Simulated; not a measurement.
# C: geometry relaxation (part 3 of 4)

C (slab, 25 atoms in the cell); DFT PBE+D3(BJ), scalar-relativistic, plane waves, PAW, spin-polarised; cutoff 420 eV, 6×6×1 k-mesh, Gaussian smearing of 0.05 eV, collinear spins. The structure derives from an entry of the Crystallography Open Database. The input holds or restrains some coordinates. It belongs to a series of runs on one base structure; here: C put at a top C site.

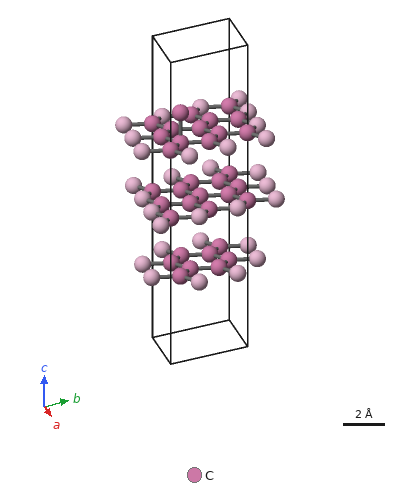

Fig. 1: The geometry at step 2 of the log (ball-and-stick view of the cell of the calculation, with the vacuum cut short, seen slightly off an axis; neighbours outside the cell are drawn fainter).

## Output, continued
```
Spin contamination: 0.0191 ħ² per cell (⟨S²⟩ above its minimum at these occupations)
Per-site moments (μB) at R_I (Å): [(-0.00015548090545774697, 0.5870691369734392), (-0.00015383562598974044, 0.5870691369734393), (-0.00015548090545775058, 0.5870691369734395), (-0.00015548090545774337, 0.5870691369734398), (0.00010114351531780909, 0.5870691369734398), (0.00010114351531779129, 0.5870691369734397), (0.00010114351531780148, 0.5870691369734393), (9.829074109090825e-5, 0.5870691369734392), (-0.0013287102356739232, 0.5870681249134649), (-0.0013000691689873548, 0.5870260551434585), (-0.001300069168987382, 0.5870260551434585), (-0.0013000691689873697, 0.5870260551434585), (0.0031883773797019687, 0.5870681249134649), (0.0031883773797019787, 0.587068124913465), (0.003170024564439245, 0.5870260551434585), (0.0031883773797020012, 0.5870681249134654), (-0.0037347970818544392, 0.5830379131561642), (-0.0043123578282528935, 0.5855652134811263), (-0.0037347970818544444, 0.5830379131561644), (-0.003734797081854473, 0.5830379131561646), (0.010607023032414084, 0.5830379131561642), (0.010607023032414113, 0.5830379131561647), (0.010607023032414094, 0.5830379131561644), (0.0012981395316511049, 0.5972169463155631), (0.07571506544018207, 0.6294692471041873)]
Free energy (F): -6269.612106 eV
Harris-Foulkes:  -6269.612106 eV  (|F-HF|=7.49e-10)
Internal energy: -6269.605458 eV  (E = F + TS)
E sigma→0 (E₀):  -6269.608782 eV
Entropy (-TS):   -0.006648 eV (-0.266 meV/atom)
Fermi energy:    -0.161944 eV
Dipole field:    D = -0.062752 V/Å  (p = -0.187595 e·Å, saw-weighted, corrected)
Work function:   Φ+ = 5.8849 eV   Φ− = 4.2722 eV
Levels:          The Fermi level and band energies are counted from a zero that moves with the ramp; work functions are not
--- Per-component energies (eV) ---
  E_band       = -927.791195
  E_kinetic    = 2264.907615
  E_local      = -72061.458026  (includes V_loc(G=0)·N_el)
  E_nonlocal   = 684.648992
  E_hartree    = 34919.432968
  E_xc         = -1198.242875
  E_vxc        = -1483.358820  (∫ρ·V_xc dr)
  E_paw        = -2482.015962  (= ΣΔE_a)
  E_vpaw       = -168.062263  (= ΣTr[D̂ρ^β])
  E_aug_tail   = 0.000184  (compensation charges beyond the density's cutoff)
  E_efield     = 0.005886  (sawtooth field / dipole correction)
  E_vefield    = -3.335659  (∫n·V_field dr)
  E_ewald      = 31606.353833
  E_disp       = -3.238074  (pairwise vdW)
  E_smearing   = -0.006648  (= −TS)
  E_closure    = 0.000000  (closes the sum)
  Σ components = -6269.612106   (vs F -6269.612106, Δ=0.00e0)
--- Forces (eV/Å), atoms counted from 1 ---
  atom   1  C     -0.00015720    -0.00009076     0.01419675
  atom   2  C      0.00000000     0.00000000     0.01443461
  atom   3  C      0.00015720    -0.00009076     0.01419675
  atom   4  C      0.00000000     0.00018152     0.01419675
  atom   5  C     -0.00012849     0.00007418    -0.01453255
  atom   6  C     -0.00000000    -0.00014837    -0.01453255
  atom   7  C      0.00012849     0.00007418    -0.01453255
  atom   8  C     -0.00000000    -0.00000000    -0.01395949
  atom   9  C      0.00000000     0.00000000    -0.00093598
  atom  10  C      0.00025824     0.00014909    -0.00122949
  atom  11  C     -0.00000000    -0.00029819    -0.00122949
  atom  12  C     -0.00025824     0.00014909    -0.00122949
  atom  13  C      0.00000000     0.00113881     0.00089002
  atom  14  C      0.00098623    -0.00056940     0.00089002
  atom  15  C     -0.00000000    -0.00000000     0.00081555
  atom  16  C     -0.00098623    -0.00056940     0.00089002
  atom  17  C      0.00015232     0.00008794     0.00111749
  atom  18  C      0.00000000     0.00000000    -0.00046705
  atom  19  C     -0.00015232     0.00008794     0.00111749
  atom  20  C     -0.00000000    -0.00017588     0.00111749
  atom  21  C     -0.00245719     0.00141866    -0.00076451
  atom  22  C     -0.00000000    -0.00283731    -0.00076451
  atom  23  C      0.00245719     0.00141866    -0.00076451
  atom  24  C     -0.00000000    -0.00000000     0.00494235
  atom  25  C      0.00000000     0.00000000    -0.00385711
  max |Σ_I F_I| component: 6.04e-6 eV/Å
--- Band table (eV; the first three rows and the last of 14) ---
  k-point 0 ↑: bands = ["-20.3980", "-19.7674", "-19.6205", "-15.9912", "-14.8188", "-14.8188", "-14.4831", "-14.4813", "-14.4813", "-14.4222", "-14.4213", "-14.4213", "-13.9142", "-13.7910", "-13.7910", "-13.4389", "-13.4358", "-13.4358", "-13.3907", "-13.3899", "-13.3899", "-10.2863", "-8.2744", "-7.3525", "-7.0243", "-7.0243", "-6.9500", "-6.6119", "-6.6119", "-6.6115", "-6.5784", "-6.5784", "-6.5783", "-6.0171", "-3.8026", "-3.8026", "-3.2545", "-3.2156", "-3.2156", "-3.1937", "-3.1937", "-3.0743", "-3.0743", "-2.7484", "-2.7065", "-2.7065", "-2.3981", "-2.3666", "-2.3666", "-0.5861", "-0.5861", "0.0477", "1.3567", "1.3795", "1.3795", "1.7049", "1.7206", "1.7206", "3.1952", "3.1952", "3.4100", "4.6095", "4.9780", "5.2415", "5.8622", "6.1218", "6.9063", "6.9063", "7.1038", "7.1391", "7.1391", "7.1502", "7.2938", "7.3203", "7.3221", "7.3221"]
  k-point 1 ↑: bands = ["-20.2432", "-19.6028", "-19.4573", "-16.6216", "-15.7725", "-15.6615", "-15.5465", "-15.2196", "-14.8958", "-14.8933", "-14.7974", "-14.7961", "-13.4983", "-13.1301", "-12.7909", "-12.7881", "-12.7095", "-12.7081", "-12.3840", "-11.9474", "-11.8660", "-10.1695", "-8.0873", "-7.5399", "-7.4570", "-7.1616", "-7.0986", "-7.0985", "-7.0597", "-7.0596", "-6.8363", "-6.4487", "-6.4155", "-6.0660", "-4.3524", "-4.0954", "-3.8705", "-3.8557", "-3.8439", "-3.5561", "-3.5319", "-3.5107", "-3.2900", "-3.2480", "-2.9944", "-2.8810", "-2.8481", "-2.4059", "-2.3790", "-0.6283", "-0.3144", "0.7287", "1.6053", "1.6151", "1.9998", "2.0014", "2.3653", "2.8456", "3.1704", "3.3360", "3.6316", "4.8224", "5.1885", "5.5137", "6.1517", "6.3721", "7.1409", "7.2374", "7.3960", "7.4350", "7.5182", "7.6291", "7.8579", "7.8714", "7.9336", "8.0580"]
  k-point 2 ↑: bands = ["-19.7962", "-19.1109", "-18.9695", "-17.7788", "-17.1723", "-17.0477", "-16.0496", "-15.6375", "-15.3166", "-15.3138", "-15.2093", "-15.2080", "-12.5124", "-11.9685", "-11.6177", "-11.6156", "-11.5427", "-11.5417", "-10.5928", "-9.8425", "-9.7761", "-9.7446", "-8.5857", "-8.5738", "-8.2482", "-8.2482", "-8.1998", "-8.1998", "-7.5140", "-6.7225", "-6.3757", "-6.2819", "-5.9735", "-5.9412", "-5.7323", "-5.5158", "-5.4787", "-5.2342", "-4.8095", "-4.5660", "-4.3529", "-4.3249", "-4.1467", "-3.6203", "-3.3308", "-3.0787", "-3.0545", "-2.4807", "-2.4647", "-0.3152", "0.2175", "1.1822", "2.1558", "2.1602", "2.5150", "2.5308", "3.1294", "4.1729", "4.2987", "4.5295", "4.9633", "5.4411", "5.7902", "6.1999", "6.6285", "6.9123", "6.9684", "7.4335", "7.5077", "7.6207", "7.8980", "8.0446", "8.1197", "8.1946", "8.2203", "8.4202"]
  k-point 6 ↓: bands = ["-19.0575", "-18.1152", "-17.9741", "-17.8131", "-17.8066", "-17.8001", "-17.6828", "-17.6791", "-17.6762", "-13.6970", "-13.1623", "-12.8190", "-12.7720", "-12.7574", "-12.7243", "-11.1406", "-10.7481", "-10.7258", "-10.2876", "-8.4212", "-8.4063", "-7.9549", "-7.9543", "-7.9536", "-7.9224", "-7.9208", "-7.9206", "-7.9083", "-7.0945", "-6.9667", "-6.8791", "-6.6010", "-6.6007", "-6.6005", "-6.5736", "-6.5735", "-6.5735", "-6.2368", "-6.1365", "-5.9438", "-5.7093", "-5.6139", "-5.0915", "-4.9645", "-4.9323", "-3.5480", "-1.5694", "-1.3714", "-0.5118", "-0.1660", "-0.1491", "0.1458", "0.6339", "1.7910", "3.3642", "5.9366", "5.9652", "6.0541", "6.0736", "6.0797", "6.0824", "6.1455", "6.1500", "6.3118", "6.3305", "6.3360", "7.1148", "7.1537", "7.1984", "7.4375", "7.5032", "7.5704", "7.9199", "7.9769", "8.0079", "8.6264"]
--- Relaxed structure (8 steps of the walk, 8 accepted, 0 SCFs on fresh bases) ---
  F+E_penalty+E_count = -6269.61210584 eV   max|allowed force component| = 4.942e-3 eV/Å
  atoms:
    - { symbol: C, position: [0.8333333333333335, 0.6666666666666669, 0.33075587160000003] }
    - { symbol: C, position: [0.8333333333333335, 0.16666666666666669, 0.33075587160000003] }
    - { symbol: C, position: [0.33333333333333337, 0.6666666666666669, 0.33075587160000003] }
    - { symbol: C, position: [0.3333333333333334, 0.16666666666666666, 0.33075587160000003] }
    - { symbol: C, position: [0.6666666666666667, 0.33333333333333337, 0.3308185210000001] }
    - { symbol: C, position: [0.6666666666666667, 0.8333333333333335, 0.3308185210000001] }
    - { symbol: C, position: [0.16666666666666663, 0.3333333333333334, 0.3308185210000001] }
    - { symbol: C, position: [0.16666666666666669, 0.8333333333333334, 0.3308185210000001] }
    - { symbol: C, position: [0.16666666666666669, 0.8333333333333334, 0.46184447292557507] }
    - { symbol: C, position: [0.16669093151655348, 0.3333454657582768, 0.4618279437558347] }
    - { symbol: C, position: [0.6666545342417234, 0.8333090684834467, 0.4618279437558347] }
    - { symbol: C, position: [0.6666545342417234, 0.3333454657582768, 0.4618279437558347] }
    - { symbol: C, position: [2.0495479580162623e-7, 0.5000004099095917, 0.46187436635368007] }
    - { symbol: C, position: [2.049547957323194e-7, -2.049547957832854e-7, 0.46187436635368007] }
    - { symbol: C, position: [0.5000000000000001, 0.5000000000000001, 0.46184541832850684] }
    - { symbol: C, position: [0.4999995900904087, -2.0495479578328471e-7, 0.46187436635368007] }
    - { symbol: C, position: [0.4944504815118301, -0.00277475924408497, 0.5936341076134048] }
    - { symbol: C, position: [0.5000000000000001, 0.5000000000000001, 0.5933070036774545] }
    - { symbol: C, position: [0.002774759244084921, -0.00277475924408497, 0.5936341076134048] }
    - { symbol: C, position: [0.0027747592440849067, 0.5055495184881701, 0.5936341076134048] }
    - { symbol: C, position: [0.33376926636896265, 0.6662307336310377, 0.5938843760969867] }
    - { symbol: C, position: [0.3337692663689626, 0.16753853273792502, 0.5938843760969867] }
    - { symbol: C, position: [0.832461467262075, 0.6662307336310377, 0.5938843760969867] }
    - { symbol: C, position: [0.8333333333333335, 0.16666666666666669, 0.5956284959622931] }
    - { symbol: C, position: [0.8333333333333335, 0.16666666666666669, 0.6550083603460316] }
--- Löwdin populations: 25 sites ---
  site symbol       q [e]    m [muB]
     0      C      3.9632    -0.0004
     1      C      3.9632    -0.0004
     2      C      3.9632    -0.0004
     3      C      3.9632    -0.0004
     4      C      3.9594     0.0003
     5      C      3.9594     0.0003
     6      C      3.9594     0.0003
     7      C      3.9595     0.0003
     8      C      3.9651    -0.0035
     9      C      3.9657    -0.0033
    10      C      3.9657    -0.0033
    11      C      3.9657    -0.0033
    12      C      3.9679     0.0085
    13      C      3.9679     0.0085
    14      C      3.9662     0.0083
    15      C      3.9679     0.0085
    16      C      3.9312    -0.0101
    17      C      3.9595    -0.0121
    18      C      3.9312    -0.0101
    19      C      3.9312    -0.0101
    20      C      3.9683     0.0293
    21      C      3.9683     0.0293
    22      C      3.9683     0.0293
    23      C      3.9385    -0.0007
    24      C      4.0279     0.1868
  spilling = 0.009528 (of n_electrons = 100.000000)
```

## File populations.tsv
```
# site	symbol	l	j	q_up	q_dn
# orbitals = lowdin
# n_electrons = 100.000000
# spilling = 0.009528
0	C	0_2S	-	0.453930	0.453950
0	C	1_2P	-	1.527485	1.527868
1	C	0_2S	-	0.453931	0.453951
1	C	1_2P	-	1.527480	1.527861
2	C	0_2S	-	0.453930	0.453950
2	C	1_2P	-	1.527485	1.527868
3	C	0_2S	-	0.453930	0.453950
3	C	1_2P	-	1.527485	1.527868
4	C	0_2S	-	0.454301	0.454285
4	C	1_2P	-	1.525552	1.525299
5	C	0_2S	-	0.454301	0.454285
5	C	1_2P	-	1.525552	1.525299
6	C	0_2S	-	0.454301	0.454285
6	C	1_2P	-	1.525552	1.525299
7	C	0_2S	-	0.454303	0.454286
7	C	1_2P	-	1.525557	1.525312
8	C	0_2S	-	0.454065	0.454333
8	C	1_2P	-	1.526760	1.529949
9	C	0_2S	-	0.454071	0.454336
9	C	1_2P	-	1.527107	1.530188
10	C	0_2S	-	0.454071	0.454336
10	C	1_2P	-	1.527107	1.530188
11	C	0_2S	-	0.454071	0.454336
11	C	1_2P	-	1.527107	1.530188
12	C	0_2S	-	0.454240	0.453853
12	C	1_2P	-	1.533938	1.525849
13	C	0_2S	-	0.454240	0.453853
13	C	1_2P	-	1.533938	1.525849
14	C	0_2S	-	0.454111	0.453728
14	C	1_2P	-	1.533152	1.525246
15	C	0_2S	-	0.454240	0.453853
15	C	1_2P	-	1.533938	1.525849
16	C	0_2S	-	0.453612	0.453580
16	C	1_2P	-	1.506951	1.517078
17	C	0_2S	-	0.450070	0.450983
17	C	1_2P	-	1.523657	1.534818
18	C	0_2S	-	0.453612	0.453580
18	C	1_2P	-	1.506951	1.517078
19	C	0_2S	-	0.453612	0.453580
19	C	1_2P	-	1.506951	1.517078
20	C	0_2S	-	0.449032	0.447734
20	C	1_2P	-	1.549742	1.521764
21	C	0_2S	-	0.449032	0.447734
21	C	1_2P	-	1.549742	1.521764
22	C	0_2S	-	0.449032	0.447734
22	C	1_2P	-	1.549742	1.521764
23	C	0_2S	-	0.441926	0.442088
23	C	1_2P	-	1.527015	1.527515
24	C	0_2S	-	0.880630	0.877013
24	C	1_2P	-	1.226720	1.043546
```

## Trajectory as extended XYZ (Å, eV, eV/Å), 8 frames, from step=1 to step=8
```
25
Lattice="4.9301 0.0000 0.0000 -2.4650 4.2696 0.0000 0.0000 0.0000 25.6987" Properties=species:S:1:pos:R:3:forces:R:3 step=1 energy=-6269.54620
C     2.4651    2.8464    8.5000   -0.0002  -0.0001   0.0103
C     3.6976    0.7116    8.5000    0.0000   0.0000   0.0106
C     0.0000    2.8464    8.5000    0.0002  -0.0001   0.0103
C     1.2325    0.7116    8.5000    0.0000   0.0003   0.0103
C     2.4651    1.4232    8.5016   -0.0001   0.0001  -0.0173
C     1.2325    3.5580    8.5016    0.0000  -0.0002  -0.0173
C     0.0000    1.4232    8.5016    0.0001   0.0001  -0.0173
C    -1.2325    3.5580    8.5016    0.0000   0.0000  -0.0166
C    -1.2325    3.5580   11.8486    0.0000   0.0000   0.0129
C     0.0000    1.4232   11.8486    0.0101   0.0059   0.0078
C     1.2325    3.5580   11.8486    0.0000  -0.0117   0.0078
C     2.4651    1.4232   11.8486   -0.0101   0.0059   0.0078
C    -1.2325    2.1348   11.8502    0.0000   0.0030  -0.0132
C     0.0000    0.0000   11.8502    0.0026  -0.0015  -0.0132
C     1.2325    2.1348   11.8502    0.0000   0.0000  -0.0219
C     2.4651    0.0000   11.8502   -0.0026  -0.0015  -0.0132
C     2.4651    0.0000   15.1971   -1.4196  -0.8196  -0.0195
C     1.2325    2.1348   15.1971    0.0000   0.0000  -0.2223
C     0.0000    0.0000   15.1971    1.4196  -0.8196  -0.0195
C    -1.2325    2.1348   15.1971    0.0000   1.6392  -0.0195
C     0.0000    2.8464   15.1987    0.3656  -0.2111   0.1037
C     1.2325    0.7116   15.1987    0.0000   0.4222   0.1037
C     2.4651    2.8464   15.1987   -0.3656  -0.2111   0.1037
C     3.6976    0.7116   15.1987    0.0000   0.0000  -0.4344
C     3.6976    0.7116   16.7187    0.0000   0.0000   0.4563
25
Lattice="4.9301 0.0000 0.0000 -2.4650 4.2696 0.0000 0.0000 0.0000 25.6987" Properties=species:S:1:pos:R:3:forces:R:3 step=2 energy=-6269.59488
C     2.4651    2.8464    8.5000   -0.0001  -0.0001   0.0035
C     3.6976    0.7116    8.5000    0.0000   0.0000   0.0037
C     0.0000    2.8464    8.5000    0.0001  -0.0001   0.0035
C     1.2325    0.7116    8.5000    0.0000   0.0001   0.0035
C     2.4651    1.4232    8.5016   -0.0001   0.0000  -0.0224
C     1.2325    3.5580    8.5016    0.0000  -0.0001  -0.0224
C     0.0000    1.4232    8.5016    0.0001   0.0000  -0.0224
C    -1.2325    3.5580    8.5016    0.0000   0.0000  -0.0217
C    -1.2325    3.5580   11.8181    0.0000   0.0000   0.0113
C     0.0001    1.4232   11.8174    0.0017   0.0010   0.0116
C     1.2325    3.5579   11.8174    0.0000  -0.0020   0.0116
C     2.4650    1.4232   11.8174   -0.0017   0.0010   0.0116
C    -1.2325    2.1348   11.8185    0.0000  -0.0002   0.0195
C     0.0000    0.0000   11.8185   -0.0002   0.0001   0.0195
C     1.2325    2.1348   11.8176    0.0000   0.0000   0.0214
C     2.4650    0.0000   11.8185    0.0002   0.0001   0.0195
C     2.4542   -0.0063   15.2571   -0.5867  -0.3388  -0.0411
C     1.2325    2.1348   15.2385    0.0000   0.0000   0.0312
C     0.0109   -0.0063   15.2571    0.5867  -0.3388  -0.0411
C    -1.2325    2.1473   15.2571    0.0000   0.6775  -0.0411
C     0.0026    2.8449   15.2607    0.1608  -0.0928  -0.0102
C     1.2325    0.7145   15.2607    0.0000   0.1856  -0.0102
C     2.4625    2.8449   15.2607   -0.1608  -0.0928  -0.0102
C     3.6976    0.7116   15.2521    0.0000   0.0000  -0.1426
C     3.6976    0.7116   16.7799    0.0000   0.0000   0.2143
```

The PBE+D3(BJ) relaxation behind this (25 atoms in its input) took 4.5 min of wall time on 4 threads of Arm Neoverse V2, with a peak memory of 1.4 GiB. Launch command: `dft run input.yaml --threads 4 --pin off --max-ram 10240MiB --backend cpu --events-out ev --progress --plain --runs-dir out`. The host was shared with other jobs. The program was a development build.
